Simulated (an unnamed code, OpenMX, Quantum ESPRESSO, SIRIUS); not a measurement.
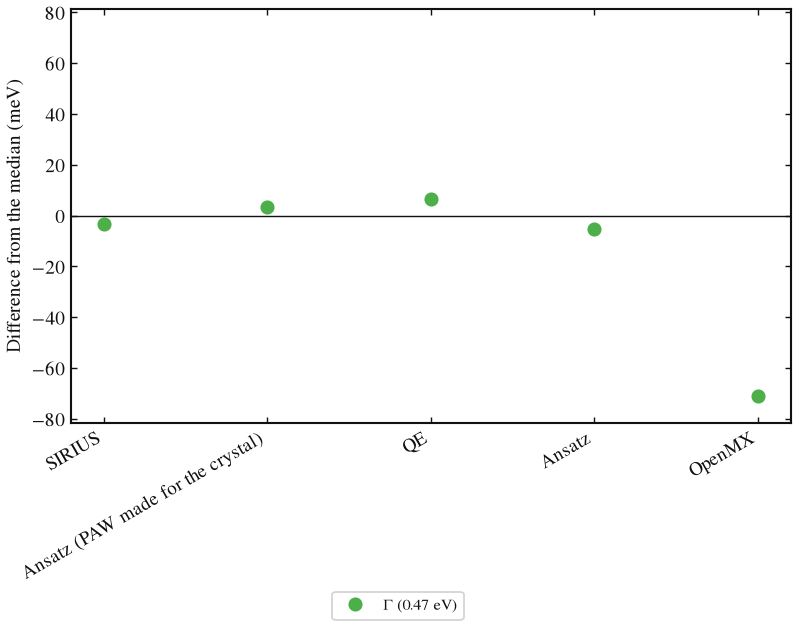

Lowest conduction level at Γ, counted from the valence-band top at Γ, for Bi₂Te₂Se, space group R-3m (No. 166), 5 atoms in the primitive cell; a = 4.322 Å, c = 31.757 Å (hexagonal axes). Five runs by four programs used PBE (no spin polarisation, no spin-orbit coupling) on the same cell and 7×7×7 k mesh. The plot shows each result less the median of the plane-wave and all-electron runs, which the legend gives.

What spread should one expect between these programs?

Answer. The plane-wave and all-electron programs (SIRIUS, the unnamed code (PAW made for the crystal), the unnamed code and Quantum ESPRESSO) agree within 13 meV at this point; their potentials differ as well, also in the shells treated as valence. OpenMX departs by −71 meV (at Γ).

| program | kind | valence electrons | Γ (eV) |
| --- | --- | --- | --- |
| SIRIUS | plane waves | 78 | 0.468 |
| unnamed code (PAW made for the crystal) | all-electron | – | 0.475 |
| Quantum ESPRESSO | plane waves | 48 | 0.478 |
| unnamed code | plane waves | 78 | 0.466 |
| OpenMX | local basis | 68 | 0.400 |

Settings. PseudoDojo 0.4.1 PBE standard (scalar relativistic), 1177 eV cutoff, Fermi-Dirac smearing of 0.05 eV (SIRIUS). PAW data sets made for the crystal, Fermi-Dirac smearing of 0.05 eV (unnamed code). GBRV 1.5 PBE, 612 eV cutoff, Fermi-Dirac smearing of 0.05 eV (Quantum ESPRESSO). SPMS NC, 816 eV cutoff, Fermi-Dirac smearing of 0.05 eV (unnamed code). OpenMX 2013 PBE set, Bi8.0-s3p2d2f1, Te7.0-s3p2d2f1, Se7.0-s3p2d2, grid cutoff 500 Ry, Fermi-Dirac smearing of 0.05 eV (OpenMX).

Spin-orbit coupling is left out, which matters for Bi, Te and Se and can close so small a gap. With spin-orbit coupling the bands at Γ invert, which makes this a topological insulator. The cell is a database's computed one. OpenMX: the basis of atomic orbitals isn't converged, which shifts gaps and empty levels.

Wall-clock times with 5 atoms in the input: PBE single point in the unnamed code (2 runs), 13 to 22 s each on 2 to 4 threads. They ran on Arm Neoverse processors. Each time covers all that its run computed. The hosts were shared, and the unnamed code was a development build. The version of Quantum ESPRESSO was 7.5.
